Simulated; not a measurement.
# Single-point calculation of WS$_{2}$

WS$_{2}$ (Pm, 3 atoms in the cell), computed with DFT PBEsol, scalar-relativistic, plane waves, PAW, no spin polarisation.

The structure derives from a Materials Project entry. It belongs to a series of runs on one base structure; here: mode 6 (348.2 1/cm) frozen in, largest displacement +0.188 A. Figures and captions count atoms from 1; the log counts them from 0 in places.

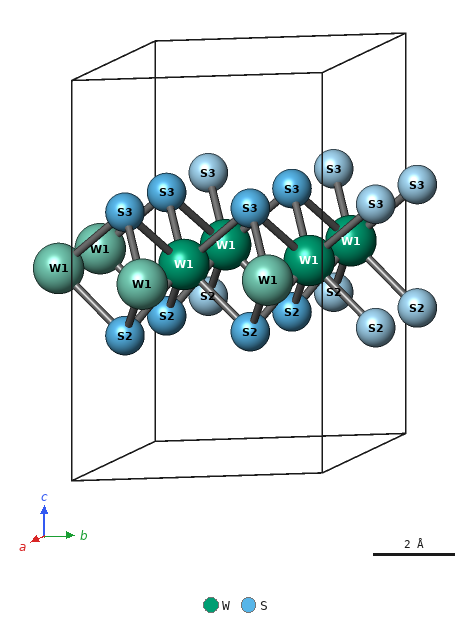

The structure as given in the input (ball-and-stick view of the 2 × 2 repeat of the cell, with the vacuum cut short, seen slightly off an axis; neighbours outside the cell are drawn fainter; atoms are numbered from 1 in the order of the input). An atom can appear more than once, as a periodic image.

### Key numbers

- outcome: converged
- space group (tolerance 0.01 Å): Pm (6)
- electrons treated: 26
- free energy: −12028.3791 eV
- Fermi energy: 1.061 eV
- gap on the k-point mesh: 1.37 eV
- pressure: 0.56 GPa
- largest force (length of the vector): 5.098 eV/Å
- hardware: 2 threads of Intel Xeon (Granite Rapids), 192 GiB of memory available, shared host
- wall time: 10 s (CPU time 20 s)
- peak memory: 0.64 GiB

### Notes

The program warns: the exchange-correlation potential is rough where the density is thin. Spin–orbit coupling is left out, which matters for W.

### The input
```yaml
crystal:
  lattice:
    - [3.1835163552, 0.0, 0.0]
    - [-1.5917581776, 2.7570060369, 0.0]
    - [0.0, 0.0, 16.95057789]
  atoms:
    - { symbol: W, position: [0.3127910985, 0.6666666667, 0.0] }
    - { symbol: S, position: [0.725563804, 0.3333333333, 0.90799949] }
    - { symbol: S, position: [0.725563804, 0.3333333333, 0.09200051] }
basis:
  ecutwfc: 420
kpoints:
  mp_grid: { grid: [12, 12, 2] }
hamiltonian:
  xc: pbesol
scf:
  occupations: { method: gaussian, width: 0.05 }
output:
  forces: true
  stress: true
  eigenvalues: true
  write_density: true
  write_potential: true
  elf: true
  volumetric_format: npy
```

Launch command:
```bash
dft run input.yaml --threads 2 --pin off --max-ram 5120MiB --backend cpu --events-out ev --progress --plain --runs-dir out
```

### The program's output
```
Engine: dft, x86_64-unknown-linux-gnu
Pseudopotentials: kind: paw
Pseudopotential: W, paw, valence charge 14, recommended cutoff 420 eV (normal), W.paw
Pseudopotential: S, paw, valence charge 6, recommended cutoff 420 eV (normal), S.paw
Functional definition: PBEsol
  exchange = pbesol_x
  correlation = pbesol_c
Crystal: 3 atoms, lattice volume = 148.775 Å³
Basis set: ecut = 420 eV, 2937 PW (Γ), exchange–correlation on 48×48×240 points (8 copies of the dense FFT grid, shifted against one another)
Bands: 17, of which v1, the nominal top of the filled ones, is band 13 counted from 1 (12 counted from 0)
Symmetry: 2 space group operations
Space group: Pm (ITA 6), of the structure as read, at distance tolerance 5.3e-5 Å
k-points: 148 of 288 (time reversal used)
Non-local potential: W, projectors of the file, l = 0: 3, l = 1: 2, l = 2: 2, l = 3: 1
Non-local potential: S, projectors of the file, l = 0: 2, l = 1: 2, l = 2: 2
PAW form: soft (Blöchl's): semilocal exchange-correlation on the pseudo side does not see the compensation charge
PAW frozen core: W, regenerated for the run's functional, and the local potential with it (the file was generated under x = pbe(κ = 0.804, μ = 0.2195149727645171), c = pbe(β = 0.06672455060314922))
PAW frozen core: S, regenerated for the run's functional, and the local potential with it (the file was generated under x = pbe(κ = 0.804, μ = 0.2195149727645171), c = pbe(β = 0.06672455060314922))
PAW one-centre angular grid: W, 590 points (default); XC on 64 Gauss nodes
PAW one-centre angular grid: S, 110 points (default); XC on 64 Gauss nodes
Initial density: superposition of atomic densities (neutral atoms: chi_scale 0, normalization atom), corrected by the library's trained network
Initial wavefunctions: pseudopotential atomic-orbital guess
Functional: x = pbesol(κ = 0.804, μ = 0.12345679012345678), c = pbesol(β = 0.046)
SCF iter   1: F=—  HF=-12028.392040 eV  |F-HF|=—  |Δ(HF+E_count)|=         —  Δρ=5.70e-3  dr2=1.18e-1  ethr=1.77e-3  ⟨swp⟩=9.3  Hψ=18259  notcnv=0
preconditioner: auto → none  [insulator: Δε(μ)=1.454 eV  Ē_g=8.608 eV  σ=0.050 eV  W_gap=1.00  n_scr=10 (ndim 8)  ℏωp=12.9 eV  f_vac=0.610  D(μ)=0.00/eV (n_scr^D=0)  ε∞_Penn≈3.3]
SCF iter   2: F=—  HF=-12028.442015 eV  |F-HF|=—  |Δ(HF+E_count)|=   5.00e-2  Δρ=8.67e-3  dr2=4.14e-1  ethr=4.55e-4  ⟨swp⟩=3.5  Hψ=6277  notcnv=0  recentre
SCF iter   3: F=—  HF=-12028.376460 eV  |F-HF|=—  |Δ(HF+E_count)|=   6.56e-2  Δρ=2.18e-3  dr2=5.64e-3  ethr=4.55e-4  ⟨swp⟩=3.0  Hψ=4682  notcnv=0
SCF iter   4: F=—  HF=-12028.379057 eV  |F-HF|=—  |Δ(HF+E_count)|=   2.60e-3  Δρ=3.46e-4  dr2=1.14e-4  ethr=2.17e-5  ⟨swp⟩=2.3  Hψ=4828  notcnv=0
SCF iter   5: F=—  HF=-12028.379117 eV  |F-HF|=—  |Δ(HF+E_count)|=   6.00e-5  Δρ=1.19e-4  dr2=8.18e-6  ethr=4.38e-7  ⟨swp⟩=3.0  Hψ=5475  notcnv=0
SCF iter   6: F=—  HF=-12028.379096 eV  |F-HF|=—  |Δ(HF+E_count)|=   2.03e-5  Δρ=2.36e-5  dr2=4.86e-7  ethr=3.14e-8  ⟨swp⟩=2.9  Hψ=4771  notcnv=0
SCF iter   7: F=-12028.379097 eV  HF=-12028.379097 eV  |F-HF|=3.28e-9  |Δ(HF+E_count)|=   3.66e-7  Δρ=5.02e-6  dr2=2.33e-8  ethr=3.85e-10  ⟨swp⟩=14.9  Hψ=24289  notcnv=0
SCF 1 converged in 7 iterations: F = -12028.379097 eV  dr2 = 2.33e-8
  greatest PAW one-centre occupation: 1.000 electrons in one spin orbital (limit 2), on the W atom at site 0 (counted from 0), in its partial waves of l = 0
```

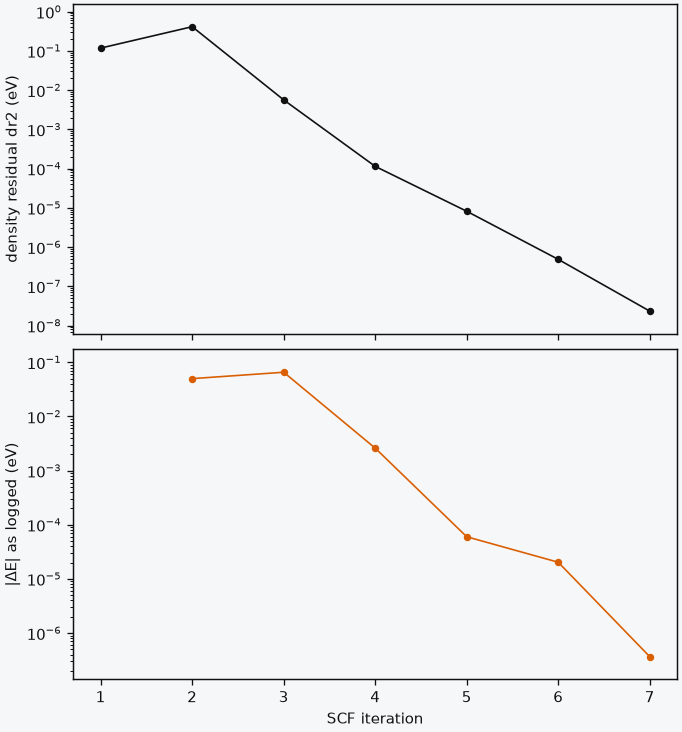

Convergence of the self-consistent field: density residual dr2 and size of the energy change against the SCF iteration. The residual comes down, with one marked jump up, by a factor of about 4, at step 2.

```
WARN: The output density's exchange-correlation potential varies sharply where the density is thin. Do not read a vacuum level from v_tot or v_xc, or from such a field of the output density. On a cell that repeats whose density bears no net charge and no dipole along the vacuum's axis use v_es (v_loc + v_h of the components); under efield.dipole_correction with no amplitude use v_es + v_field, which holds any external_charges[].barrier, or the levels of the report's work_function block, which leave it out; under a non-zero efield.amplitude the vacuum is tilted and has no level; on a cell that repeats and bears such a dipole with no correction it is tilted too, and efield.dipole_correction with no amplitude gives each side of its ramp a level where efield: is served; in a cell that repeats whose density bears a net charge (total_charge, or a fill off its count) it is curved and has none; of a slab under crystal.periodic whose density bears no net charge use v_es, which has a level on each side, short of where the two are joined; of another it falls or rises all the way out and has none; of a slab beside external_charges read slab_vacuum_level instead, which it has where they leave it neutral. The grid or the basis barely resolves most such structure, and the values can differ between equally converged runs; as a rule a tighter scf.convergence.dr2_threshold does not remove it. Where the density itself ripples (under the LDA too) a higher basis.ecutwfc lessens it. The files hold the spikes' plane waves up to the density's cutoff. Files: v_tot_of_output_density and the like, and their columns of v_z.tsv (output.write_potential); v_xc_of_output_density and the like, and their columns of v_comp_z.tsv (output.write_potential_components). Measured: with its Gaussian average of σ = 0.25 Å subtracted twice, the exchange-correlation potential is over 0.1 eV at 1 of the grid points where the equally averaged density (valence and model cores) is under 1e-3 e/Å³, and 0.112 eV at the most among them, at an averaged density of 9.5e-9 e/Å³. See output.write_potential in the manual, Limitations
SCF converged after 7 iterations
Free energy (F): -12028.379097 eV
Harris-Foulkes:  -12028.379097 eV  (|F-HF|=3.28e-9)
Internal energy: -12028.379097 eV  (E = F + TS)
E sigma→0 (E₀):  -12028.379097 eV
Fermi energy:    1.061340 eV
--- Per-component energies (eV) ---
  E_band       = -467.341345
  E_kinetic    = 666.788113
  E_local      = -12418.131671  (includes V_loc(G=0)·N_el)
  E_nonlocal   = 60.720536
  E_hartree    = 5887.569317
  E_xc         = -458.260018
  E_vxc        = -414.351995  (∫ρ·V_xc dr)
  E_paw        = -9604.630627  (= ΣΔE_a)
  E_vpaw       = -137.499240  (= ΣTr[D̂ρ^β])
  E_aug_tail   = -0.000054  (compensation charges beyond the density's cutoff)
  E_ewald      = 3837.219616
  E_core_change = 0.345691  (= ΣΔE_core)
  E_smearing   = -0.000000  (= −TS)
  E_closure    = -0.000000  (closes the sum)
  Σ components = -12028.379097   (vs F -12028.379097, Δ=0.00e0)
--- Forces (eV/Å), atoms counted from 1 ---
  atom   1  W      5.08763902     0.32737904     0.00000000
  atom   2  S     -2.54383704    -0.16369069    -0.66544464
  atom   3  S     -2.54383704    -0.16369069     0.66544464
  max |Σ_I F_I| component: 3.51e-5 eV/Å
--- Stress (GPa, compression-positive) ---
       -0.360913       1.988941       0.000000
        1.988941      -0.194115       0.000000
        0.000000       0.000000       2.235070
  P = ⅓ Tr σ = 0.5600 GPa (5.600 kbar)
--- Band table (eV; the first three rows and the last of 148) ---
  k-point 0: bands = ["-73.6358", "-37.9811", "-37.8035", "-37.7366", "-14.5415", "-12.8417", "-6.1416", "-2.8285", "-2.5822", "-2.3160", "-1.7407", "-0.0842", "0.1336", "1.7463", "2.4641", "3.4543", "4.3820"]
  k-point 1: bands = ["-73.6358", "-37.9811", "-37.8035", "-37.7366", "-14.5415", "-12.8417", "-6.1416", "-2.8285", "-2.5822", "-2.3160", "-1.7407", "-0.0842", "0.1337", "1.7463", "2.4642", "3.4543", "4.3819"]
  k-point 2: bands = ["-73.6347", "-37.9769", "-37.8217", "-37.7470", "-14.4240", "-12.8040", "-6.0016", "-3.0075", "-2.8765", "-2.3454", "-1.6570", "-0.2716", "0.0585", "1.8226", "2.4163", "3.2922", "4.4065"]
  k-point 147: bands = ["-73.6192", "-38.0616", "-37.9237", "-37.8780", "-12.6384", "-11.8572", "-6.0299", "-5.2347", "-4.5303", "-3.6472", "-1.4217", "-1.3348", "0.0306", "3.1485", "3.3477", "3.5380", "5.1856"]
```

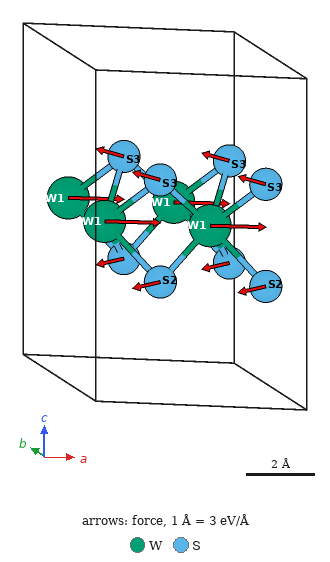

Forces on the atoms as red arrows (ball-and-stick view of the 2 × 2 repeat of the cell, with the vacuum cut short, seen slightly off an axis; atoms are numbered from 1 in the order of the input). The largest act on W1 (5.10 eV/Å); S2, S3 (2.63 eV/Å). The geometry is not a stationary point of this energy.

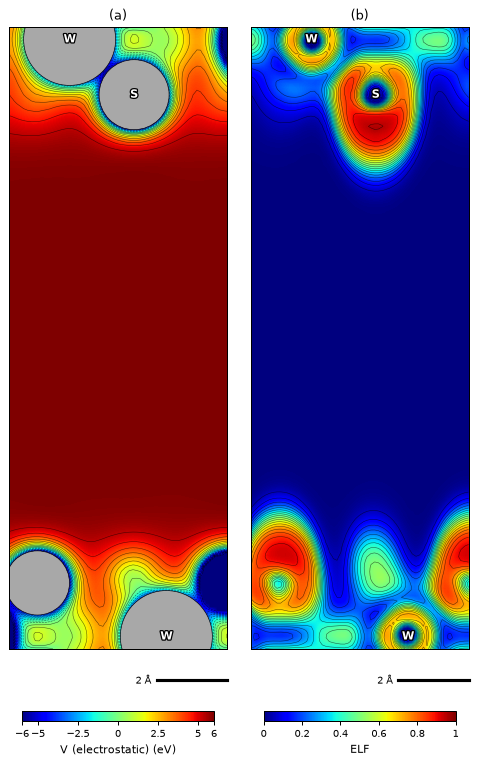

(a) electrostatic potential energy of an electron; (b) ELF on the (111) plane of the conventional cell. Grey discs, where drawn, cover atomic cores. Atoms in the plane: W and S. W–S (2.42 Å): the ELF is about 0.45 at the midpoint. The strong features right at W lie inside the PAW spheres (semicore, d or f shells) and say nothing about bonding. Outside the cores the potential energy rises away from the atoms and is highest about 2.7 Å from the nearest atoms; outside the discs it spans about 12 eV, and its zero is arbitrary. The plotted fields are those of the smooth pseudo-waves, so they aren't physical inside the PAW spheres.

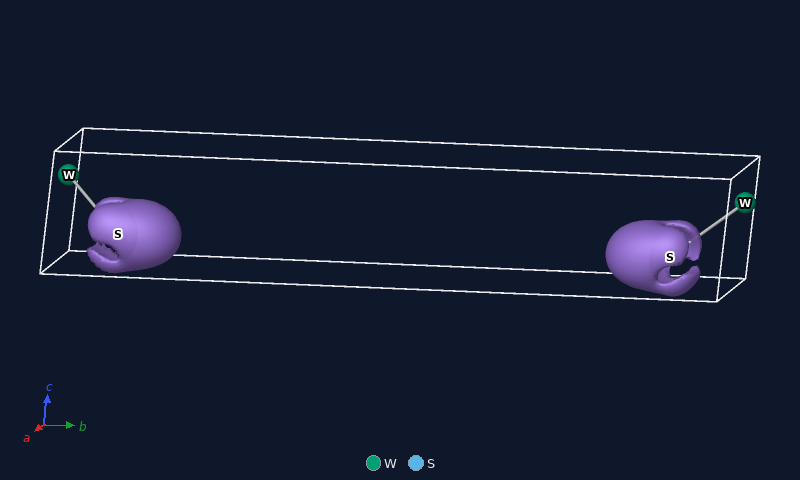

Isosurface of the electron localisation function at 0.8 (purple), seen slightly off an axis. Core shells and regions of very low density are left out. Sticks mark near contacts. The outline is the cell set on symmetry axes. Values along some short contacts: W–S (2.25 Å): the ELF is about 0.50 at the midpoint. W–S (2.42 Å): the ELF is about 0.45 at the midpoint.
